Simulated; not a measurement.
**Al₁₇FeN₁₈ (cell with a defect): density, localisation and related maps**

Input

```
crystal:
  lattice:
    - [4.6706394535, 2.6965949458, -4.9836895311]
    - [0.0, -5.3931898916, -4.9836895311]
    - [-4.6706394535, 2.6965949458, -4.9836895311]
  atoms:
    - { symbol: Fe, position: [0.0530276613, 0.3928404799, 0.0389487824], spin: 4.0 }
    - { symbol: Al, position: [0.0558815284, 0.0558815284, 0.3892148618] }
    - { symbol: Al, position: [0.3892148618, 0.3892148618, 0.7225481951] }
    - { symbol: Al, position: [0.7225481951, 0.3892148618, 0.3892148618] }
    - { symbol: Al, position: [0.3892148618, 0.0558815284, 0.0558815284] }
    - { symbol: Al, position: [0.0558815284, 0.7225481951, 0.7225481951] }
    - { symbol: Al, position: [0.3892148618, 0.7225481951, 0.3892148618] }
    - { symbol: Al, position: [0.7225481951, 0.0558815284, 0.7225481951] }
    - { symbol: Al, position: [0.7225481951, 0.7225481951, 0.0558815284] }
    - { symbol: Al, position: [0.7781037507, 0.111437084, 0.111437084] }
    - { symbol: Al, position: [0.7781037507, 0.7781037507, 0.4447704173] }
    - { symbol: Al, position: [0.111437084, 0.111437084, 0.7781037507] }
    - { symbol: Al, position: [0.4447704173, 0.111437084, 0.4447704173] }
    - { symbol: Al, position: [0.111437084, 0.7781037507, 0.111437084] }
    - { symbol: Al, position: [0.7781037507, 0.4447704173, 0.7781037507] }
    - { symbol: Al, position: [0.111437084, 0.4447704173, 0.4447704173] }
    - { symbol: Al, position: [0.4447704173, 0.7781037507, 0.7781037507] }
    - { symbol: Al, position: [0.4447704173, 0.4447704173, 0.111437084] }
    - { symbol: "N", position: [0.942895941, 0.2644341461, 0.9060039554] }
    - { symbol: "N", position: [0.928562916, 0.928562916, 0.2618962493] }
    - { symbol: "N", position: [0.2618962493, 0.2618962493, 0.5952295827] }
    - { symbol: "N", position: [0.5952295827, 0.2618962493, 0.2618962493] }
    - { symbol: "N", position: [0.2618962493, 0.928562916, 0.928562916] }
    - { symbol: "N", position: [0.928562916, 0.5952295827, 0.5952295827] }
    - { symbol: "N", position: [0.2618962493, 0.5952295827, 0.2618962493] }
    - { symbol: "N", position: [0.5952295827, 0.928562916, 0.5952295827] }
    - { symbol: "N", position: [0.5952295827, 0.5952295827, 0.928562916] }
    - { symbol: "N", position: [0.9869440451, 0.3215819966, 0.320211515] }
    - { symbol: "N", position: [0.9841184716, 0.9841184716, 0.6507851382] }
    - { symbol: "N", position: [0.3154797208, 0.3180249011, 1.003994389] }
    - { symbol: "N", position: [0.6507851382, 0.3174518049, 0.6507851382] }
    - { symbol: "N", position: [0.3174518049, 0.9841184716, 0.3174518049] }
    - { symbol: "N", position: [0.9836565902, 0.6548661793, 0.9775805165] }
    - { symbol: "N", position: [0.3174518049, 0.6507851382, 0.6507851382] }
    - { symbol: "N", position: [0.6507851382, 0.9841184716, 0.9841184716] }
    - { symbol: "N", position: [0.6507851382, 0.6507851382, 0.3174518049] }
  host:
    lattice:
      - [3.1137596357, 0.0, 0.0]
      - [-1.5568798178, 2.6965949458, 0.0]
      - [0.0, 0.0, 4.9836895311]
    atoms:
      - { symbol: Al, position: [0.6666666667, 0.3333333333, 0.4990220813] }
      - { symbol: Al, position: [0.3333333333, 0.6666666667, 0.9990220813] }
      - { symbol: "N", position: [0.6666666667, 0.3333333333, 0.8809779187] }
      - { symbol: "N", position: [0.3333333333, 0.6666666667, 0.3809779187] }
basis:
  ecutwfc: 420
  xc_grid: 2
kpoints:
  mp_grid: { grid: [2, 2, 2], shift: [0.5, 0.5, 0.5] }
hamiltonian:
  xc: pbesol
scf:
  occupations: { method: gaussian, width: 0.01 }
output:
  forces: true
  stress: false
  eigenvalues: true
  populations: true
  charged_corrections:
    defect_position: [0.05588153, 0.38921486, 0.05588153]
    epsilon: [[8.2105, 0.0, 0.0], [0.0, 8.2105, 0.0], [0.0, 0.0, 9.7612]]
  write_density: true
  write_potential: true
  elf: true
  volumetric_format: npy
magnetization:
  spin_polarized: true
relax:
  adjacent_minimum: "off"
  f_tol: 0.025
  max_steps: 45
```

Launched as:

```sh
dft run input.yaml --threads 4 --pin off --max-ram 8192MiB --backend cpu --events-out ev --progress --plain --runs-dir out
```

The fields are those of the relaxed geometry.

Spin-polarised.

Computed with DFT PBEsol, scalar-relativistic, plane waves, PAW.

Core electrons are frozen (PAW), and the valence fields are smoothed inside the atomic spheres.

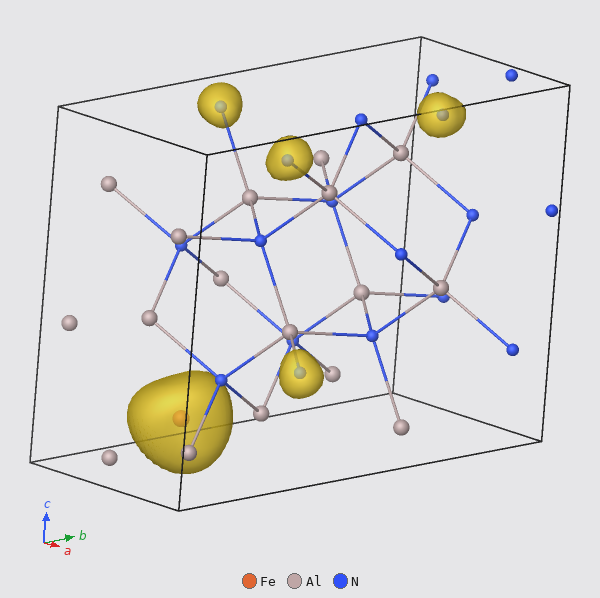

Figure 1. Isosurface of the magnetisation density (up minus down) at +0.1 e/Å³ (yellow), seen slightly off an axis. Sticks mark near contacts.

Describe the spin distribution.

Answer. The spin density sits on Fe: +3.4 μB in one cell of 36 atoms, with smaller moments on N (up to +0.15 μB): a single local moment. The cell of the calculation (36 atoms) carries 5.0 μB of net spin moment.

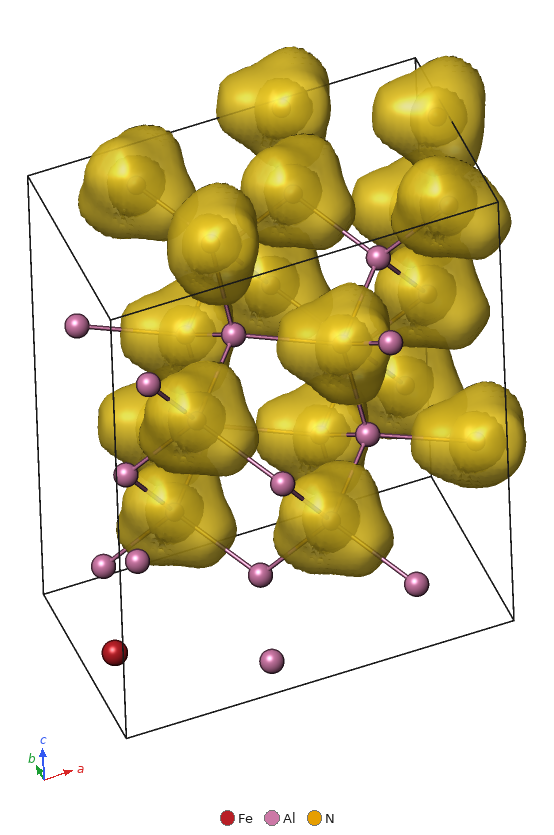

Figure 2. Isosurface of the electron localisation function at 0.75 (yellow), seen at an oblique angle. Core shells and regions of very low density are left out. Sticks mark near contacts.

What do the ELF domains correspond to?

Answer. The ELF exceeds this value in 18 regions on N in which the atom's valence shell and bonds are merged, counted in one cell of 36 atoms. Regions shared between cells count once. Along the contacts the grid gives the following. Al–N (1.88 Å): the ELF peaks at about 0.90 in the valence shell of N, 0.7 Å from its nucleus, and is about 0.85 at the midpoint. Fe–N (1.94 Å): the ELF peaks at about 0.85 in the valence shell of N, 0.6 Å from its nucleus, and is about 0.30 at the midpoint (no shared electron pair shows on this line).

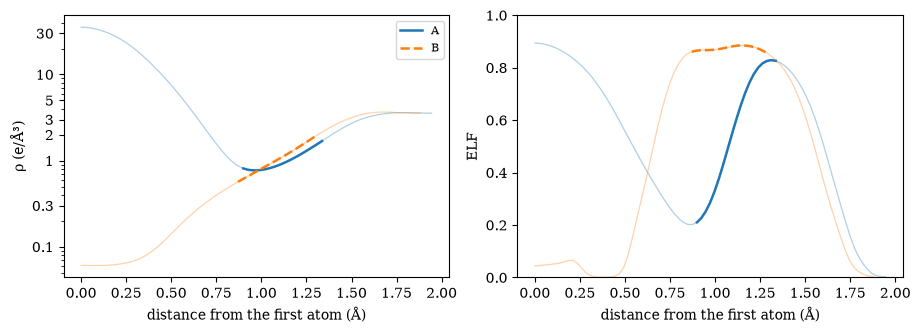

Figure 3. Valence charge density (pseudo) and electron localisation function along straight lines between neighbouring atoms. Thin, pale parts lie inside the atomic spheres.

Which curve belongs to which contact (Al–N and Fe–N)? The first atom named is at distance zero.

Answer. Curve A: Fe–N (1.94 Å): ρ at the midpoint is about 0.77 e/Å³; the ELF peaks at about 0.85 in the valence shell of N, 0.6 Å from its nucleus, and is about 0.30 at the midpoint (no localised pair shows between them). Curve B: Al–N (1.88 Å): ρ at the midpoint is about 0.69 e/Å³; the ELF peaks at about 0.90 in the valence shell of N, 0.7 Å from its nucleus, and is about 0.85 at the midpoint.

Does the calculation make it a metal, or give it a gap?

Answer. It is gapped, with a Kohn–Sham gap of 1.2 eV on the k-point mesh (the band edges may lie off the mesh, which would make the gap smaller).

Run time: the PBEsol relaxation behind this (36 atoms in its input) needed 85 s of wall time on 4 threads of Intel Xeon at 2.7 GHz, with a peak memory of 1.3 GiB. The machine was shared with other jobs. The program was a development build.
